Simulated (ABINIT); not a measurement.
Geometry relaxation, with input and output: As (part 2 of 2)

The same run, continued: As (Pm-3m, 1 atom in the cell); Kohn-Sham DFT of a periodic cell, PBEsol, PseudoDojo NC SR PBEsol v0.4.1 standard, no spin polarisation (ABINIT 10.8.3); cutoff 1142.88 eV, 8×8×8 k-mesh, fermi-dirac of 0.05 eV. The structure derives from a Materials Project entry.

Geometry of the input (Å; fractional positions):
```
2.7037  0.0000  0.0000
0.0000  2.7037  0.0000
0.0000  0.0000  2.7037
As 0.5000  0.5000  0.5000
```

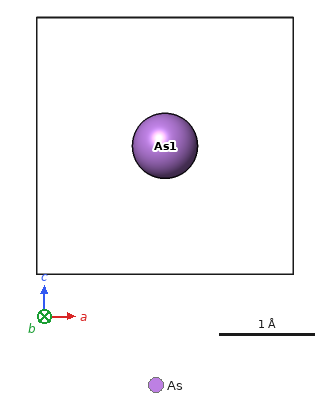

The geometry at step 1 of the log (ball-and-stick view of the cell of the calculation, along the b axis; atoms are numbered from 1 in the order of the input).

## Log, continued
```
 At SCF step    8       vres2   =  1.23E-15 < tolvrs=  1.00E-12 =>converged.

 Cartesian components of stress tensor (hartree/bohr^3)
  sigma(1 1)=  1.07802279E-05  sigma(3 2)=  0.00000000E+00
  sigma(2 2)=  1.07802279E-05  sigma(3 1)=  0.00000000E+00
  sigma(3 3)=  1.07802279E-05  sigma(2 1)=  0.00000000E+00

--- !ResultsGS
iteration_state: {dtset: 1, itime: 2, icycle: 1, }
comment   : Summary of ground state results
lattice_vectors:
- [  5.1069442,   0.0000000,   0.0000000, ]
- [  0.0000000,   5.1069442,   0.0000000, ]
- [  0.0000000,   0.0000000,   5.1069442, ]
lattice_lengths: [   5.10694,    5.10694,    5.10694, ]
lattice_angles: [ 90.000,  90.000,  90.000, ] # degrees, (23, 13, 12)
lattice_volume:   1.3319360E+02
convergence: {deltae: -2.942E-12, res2:  1.232E-15, residm:  8.089E-06, diffor: null, }
etotal    :  -1.05929350E+02
entropy   :   0.00000000E+00
fermie    :   2.19562595E-01
cartesian_stress_tensor: # hartree/bohr^3
- [  1.07802279E-05,   0.00000000E+00,   0.00000000E+00, ]
- [  0.00000000E+00,   1.07802279E-05,   0.00000000E+00, ]
- [  0.00000000E+00,   0.00000000E+00,   1.07802279E-05, ]
pressure_GPa:  -3.1717E-01
xred      :
- [  5.0000E-01,   5.0000E-01,   5.0000E-01, As]
cartesian_forces: # hartree/bohr
- [ -0.00000000E+00,  -0.00000000E+00,  -0.00000000E+00, ]
force_length_stats: {min:   0.00000000E+00, max:   0.00000000E+00, mean:   0.00000000E+00, }
...

 Integrated electronic density in atomic spheres:
 ------------------------------------------------
 Atom  Sphere_radius  Integrated_density
    1        2.00000         12.26371345

---OUTPUT-----------------------------------------------------------------------

 Cartesian coordinates (xcart) [bohr]
  2.55347211737763E+00  2.55347211737763E+00  2.55347211737763E+00
 Reduced coordinates (xred)
  5.00000000000000E-01  5.00000000000000E-01  5.00000000000000E-01
 Cartesian forces (fcart) [Ha/bohr]; max,rms= 0.00000E+00 0.00000E+00 (free atoms)
 -0.00000000000000E+00 -0.00000000000000E+00 -0.00000000000000E+00
 Gradient of E wrt nuclear positions in reduced coordinates (gred)
  0.00000000000000E+00  0.00000000000000E+00  0.00000000000000E+00
 Scale of Primitive Cell (acell) [bohr]
  5.10694423475526E+00  5.10694423475526E+00  5.10694423475526E+00
 Real space primitive translations (rprimd) [bohr]
  5.10694423475526E+00  0.00000000000000E+00  0.00000000000000E+00
  0.00000000000000E+00  5.10694423475526E+00  0.00000000000000E+00
  0.00000000000000E+00  0.00000000000000E+00  5.10694423475526E+00
 Unitary Cell Volume (ucvol) [Bohr^3]=  1.33193596775485E+02
 Angles (23,13,12)= [degrees]
  9.00000000000000E+01  9.00000000000000E+01  9.00000000000000E+01
 Lengths [Bohr]
  5.10694423475526E+00  5.10694423475526E+00  5.10694423475526E+00
 Stress tensor in cartesian coordinates (strten) [Ha/bohr^3]
  1.07802279305964E-05  0.00000000000000E+00  0.00000000000000E+00
  0.00000000000000E+00  1.07802279305756E-05  0.00000000000000E+00
  0.00000000000000E+00  0.00000000000000E+00  1.07802279305756E-05
 Total energy (etotal) [Ha]= -1.05929350067110E+02

 Difference of energy with previous step (new-old):
           Absolute (Ha)=-2.27774E-06
           Relative     =-2.15025E-08

--- Iteration: ( 3/50) Internal Cycle: (1/1)
--------------------------------------------------------------------------------

---SELF-CONSISTENT-FIELD CONVERGENCE--------------------------------------------

--- !BeginCycle
iteration_state: {dtset: 1, itime: 3, icycle: 1, }
solver: {iscf: 7, nstep: 80, nline: 4, wfoptalg: 0, }
tolerances: {tolvrs: 1.00E-12, }
...

     iter   Etot(hartree)      deltaE(h)  residm     vres2
 ETOT  1  -105.92923452377    -1.059E+02 1.981E-04 1.436E+00
 ETOT  2  -105.92934956007    -1.150E-04 1.693E-04 2.326E-02
 ETOT  3  -105.92935239847    -2.838E-06 5.064E-05 2.484E-03
 ETOT  4  -105.92935259717    -1.987E-07 6.230E-06 4.547E-05
 ETOT  5  -105.92935260128    -4.111E-09 2.087E-06 3.736E-07
 ETOT  6  -105.92935260129    -1.374E-11 4.600E-06 1.138E-09
 ETOT  7  -105.92935260129    -2.160E-12 1.769E-07 8.828E-12
 ETOT  8  -105.92935260129     6.821E-13 2.878E-06 8.412E-15

 At SCF step    8       vres2   =  8.41E-15 < tolvrs=  1.00E-12 =>converged.

 Cartesian components of stress tensor (hartree/bohr^3)
  sigma(1 1)= -5.81809802E-08  sigma(3 2)=  0.00000000E+00
  sigma(2 2)= -5.81809802E-08  sigma(3 1)=  0.00000000E+00
  sigma(3 3)= -5.81809802E-08  sigma(2 1)=  0.00000000E+00

--- !ResultsGS
iteration_state: {dtset: 1, itime: 3, icycle: 1, }
comment   : Summary of ground state results
lattice_vectors:
- [  5.1009278,   0.0000000,   0.0000000, ]
- [  0.0000000,   5.1009278,   0.0000000, ]
- [  0.0000000,   0.0000000,   5.1009278, ]
lattice_lengths: [   5.10093,    5.10093,    5.10093, ]
lattice_angles: [ 90.000,  90.000,  90.000, ] # degrees, (23, 13, 12)
lattice_volume:   1.3272341E+02
convergence: {deltae:  6.821E-13, res2:  8.412E-15, residm:  2.878E-06, diffor: null, }
etotal    :  -1.05929353E+02
entropy   :   0.00000000E+00
fermie    :   2.21102024E-01
cartesian_stress_tensor: # hartree/bohr^3
- [ -5.81809802E-08,   0.00000000E+00,   0.00000000E+00, ]
- [  0.00000000E+00,  -5.81809802E-08,   0.00000000E+00, ]
- [  0.00000000E+00,   0.00000000E+00,  -5.81809802E-08, ]
pressure_GPa:   1.7117E-03
xred      :
- [  5.0000E-01,   5.0000E-01,   5.0000E-01, As]
cartesian_forces: # hartree/bohr
- [ -0.00000000E+00,  -0.00000000E+00,  -0.00000000E+00, ]
force_length_stats: {min:   0.00000000E+00, max:   0.00000000E+00, mean:   0.00000000E+00, }
...

 Integrated electronic density in atomic spheres:
 ------------------------------------------------
 Atom  Sphere_radius  Integrated_density
    1        2.00000         12.25859725

---OUTPUT-----------------------------------------------------------------------

 Cartesian coordinates (xcart) [bohr]
  2.55046390276073E+00  2.55046390276073E+00  2.55046390276074E+00
 Reduced coordinates (xred)
  5.00000000000000E-01  5.00000000000000E-01  5.00000000000000E-01
 Cartesian forces (fcart) [Ha/bohr]; max,rms= 0.00000E+00 0.00000E+00 (free atoms)
 -0.00000000000000E+00 -0.00000000000000E+00 -0.00000000000000E+00
 Gradient of E wrt nuclear positions in reduced coordinates (gred)
  0.00000000000000E+00  0.00000000000000E+00  0.00000000000000E+00
 Scale of Primitive Cell (acell) [bohr]
  5.10092780552147E+00  5.10092780552147E+00  5.10092780552147E+00
 Real space primitive translations (rprimd) [bohr]
  5.10092780552147E+00  0.00000000000000E+00  0.00000000000000E+00
  0.00000000000000E+00  5.10092780552147E+00  0.00000000000000E+00
  0.00000000000000E+00  0.00000000000000E+00  5.10092780552147E+00
 Unitary Cell Volume (ucvol) [Bohr^3]=  1.32723409836232E+02
 Angles (23,13,12)= [degrees]
  9.00000000000000E+01  9.00000000000000E+01  9.00000000000000E+01
 Lengths [Bohr]
  5.10092780552147E+00  5.10092780552147E+00  5.10092780552147E+00
 Stress tensor in cartesian coordinates (strten) [Ha/bohr^3]
 -5.81809801655786E-08  0.00000000000000E+00  0.00000000000000E+00
  0.00000000000000E+00 -5.81809802037425E-08  0.00000000000000E+00
  0.00000000000000E+00  0.00000000000000E+00 -5.81809802349675E-08
 Total energy (etotal) [Ha]= -1.05929352601293E+02

 Difference of energy with previous step (new-old):
           Absolute (Ha)=-2.53418E-06
           Relative     =-2.39233E-08

 At Broyd/MD step   3, gradients are converged :
  max grad (force/stress) = 5.8181E-06 < tolmxf= 2.0000E-05 ha/bohr (free atoms)

================================================================================

 ----iterations are completed or convergence reached----

 Mean square residual over all n,k,spin=   78.038E-10; max=  28.784E-07
 reduced coordinates (array xred) for    1 atoms
       0.500000000000      0.500000000000      0.500000000000
 rms dE/dt=  0.0000E+00; max dE/dt=  0.0000E+00; dE/dt below (all hartree)
    1       0.000000000000      0.000000000000      0.000000000000

 cartesian coordinates (angstrom) at end:
    1      1.34964737365609     1.34964737365609     1.34964737365609

 cartesian forces (hartree/bohr) at end:
    1     -0.00000000000000    -0.00000000000000    -0.00000000000000
 frms,max,avg= 0.0000000E+00 0.0000000E+00   0.000E+00  0.000E+00  0.000E+00 h/b

 cartesian forces (eV/Angstrom) at end:
    1     -0.00000000000000    -0.00000000000000    -0.00000000000000
 frms,max,avg= 0.0000000E+00 0.0000000E+00   0.000E+00  0.000E+00  0.000E+00 e/A
 length scales=  5.100927805521  5.100927805521  5.100927805521 bohr
              =  2.699294747312  2.699294747312  2.699294747312 angstroms
 Fermi (or HOMO) energy (hartree) =   0.22110   Average Vxc (hartree)=  -0.42158
 Eigenvalues (hartree) for nkpt=  35  k points:
 kpt#   1, nband= 12, wtk=  0.00195, kpt=  0.0000  0.0000  0.0000 (reduced coord)
  -1.10211   -1.10211   -1.09834   -1.09834   -1.09834   -0.33011    0.37544    0.37544
   0.37544    0.53893    0.53893    0.60578
      occupation numbers for kpt#   1
   2.00000    2.00000    2.00000    2.00000    2.00000    2.00000    0.00000    0.00000
   0.00000    0.00000    0.00000    0.00000
 prteigrs : prtvol=0 or 1, do not print more k-points.

--- !EnergyTerms
iteration_state     : {dtset: 1, itime: 3, icycle: 1, }
comment             : Components of total free energy in Hartree
kinetic             :  7.62060321935407E+01
hartree             :  2.80432980886648E+01
xc                  : -2.35139444215908E+01
Ewald energy        : -6.25760603974959E+01
psp_core            :  3.25393466045752E+00
local_psp           : -7.50548025524547E+01
non_local_psp       : -5.22875405457017E+01
internal            : -1.05929082974580E+02
'-kT*entropy'       : -2.69626712617420E-04
total_energy        : -1.05929352601293E+02
total_energy_eV     : -2.88248452842048E+03
band_energy         : -1.10221357937916E+01
...

 Cartesian components of stress tensor (hartree/bohr^3)
  sigma(1 1)= -5.81809802E-08  sigma(3 2)=  0.00000000E+00
  sigma(2 2)= -5.81809802E-08  sigma(3 1)=  0.00000000E+00
  sigma(3 3)= -5.81809802E-08  sigma(2 1)=  0.00000000E+00

-Cartesian components of stress tensor (GPa)         [Pressure=  1.7117E-03 GPa]
- sigma(1 1)= -1.71174353E-03  sigma(3 2)=  0.00000000E+00
- sigma(2 2)= -1.71174354E-03  sigma(3 1)=  0.00000000E+00
- sigma(3 3)= -1.71174354E-03  sigma(2 1)=  0.00000000E+00

== END DATASET(S) ==============================================================
================================================================================

 -outvars: echo values of variables after computation  --------
            acell      5.1009278055E+00  5.1009278055E+00  5.1009278055E+00 Bohr
           etotal     -1.0592935260E+02
            fcart     -0.0000000000E+00 -0.0000000000E+00 -0.0000000000E+00
           strten     -5.8180980166E-08 -5.8180980204E-08 -5.8180980235E-08
                       0.0000000000E+00  0.0000000000E+00  0.0000000000E+00
           xangst      1.3496473737E+00  1.3496473737E+00  1.3496473737E+00
             xred      5.0000000000E-01  5.0000000000E-01  5.0000000000E-01
 Calculation completed.
```

## Trajectory as extended XYZ (Å, eV, eV/Å), 3 frames, from step=0 to step=2
```
1
Lattice="2.7037 0.0000 0.0000 0.0000 2.7037 0.0000 0.0000 0.0000 2.7037" Properties=species:S:1:pos:R:3:forces:R:3 step=0 energy=-2882.48440
As    1.3518    1.3518    1.3518    0.0000   0.0000   0.0000
1
Lattice="2.7025 0.0000 0.0000 0.0000 2.7025 0.0000 0.0000 0.0000 2.7025" Properties=species:S:1:pos:R:3:forces:R:3 step=1 energy=-2882.48446
As    1.3512    1.3512    1.3512    0.0000   0.0000   0.0000
1
Lattice="2.6993 0.0000 0.0000 0.0000 2.6993 0.0000 0.0000 0.0000 2.6993" Properties=species:S:1:pos:R:3:forces:R:3 step=2 energy=-2882.48453
As    1.3496    1.3496    1.3496    0.0000   0.0000   0.0000
```

## Summary

- outcome: converged
- space group (tolerance 0.01 Å): Pm-3m (221)
- electrons treated: 15
- free energy: −2882.4845 eV
- Fermi energy: 6.016 eV
- gap on the k-point mesh: none (metallic)
- pressure: 0.00 GPa
- final volume: 19.67 Å³
- largest force (length of the vector) at the end: under 0.001 eV/Å
- final cell: a = 2.699 Å, b = 2.699 Å, c = 2.699 Å, α = 90.00°, β = 90.00°, γ = 90.00°
- wall time: 14 s (CPU time 56 s)
- peak memory: 0.28 GiB

Hardware: 4 MPI ranks of Arm Neoverse V2. The host was shared with other jobs.
